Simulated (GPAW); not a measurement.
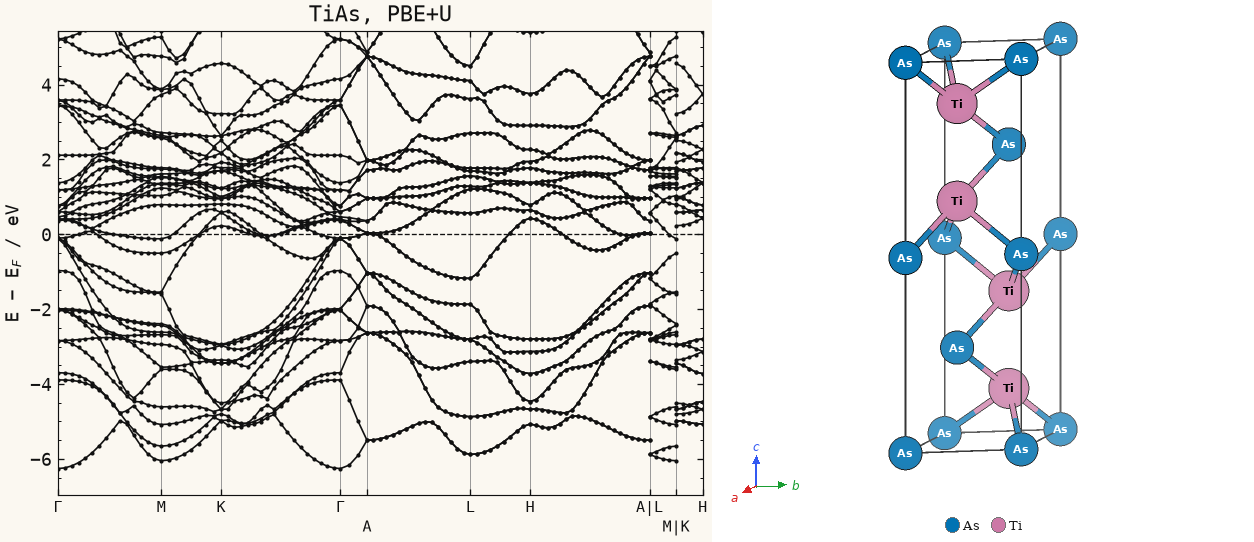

Write a caption that states what the plot shows.

Band structure of TiAs, space group P6_3/mmc (No. 194), 8 atoms in the cell (a = 3.650 Å, c = 12.300 Å (hexagonal axes)), beside the structure. Level of theory: PBE, Ti d U = 2 eV, GPAW PAW data sets (gpaw-data 1.2.1), no spin polarisation, no spin-orbit coupling, 5×5×2 k mesh, 600 eV cutoff, Fermi-Dirac smearing of 0.05 eV; code GPAW 26.7.0. Energies are counted from the Fermi level.

A metal: bands cross the Fermi level along this path. At H the nearest levels lie 2.80 eV below and 0.43 eV above the Fermi level.

The k mesh is coarse (spacing up to 0.40 Å⁻¹), so the values aren't converged. Spin-orbit coupling is left out, which matters for As. Bands are joined in order of energy, so crossings between the computed points show as kinks or gaps.

The PBE+U band structure behind this (8 atoms in its input) took 11 min (wall time) on one thread of Arm Neoverse V1. The host was shared, so the time is rough.
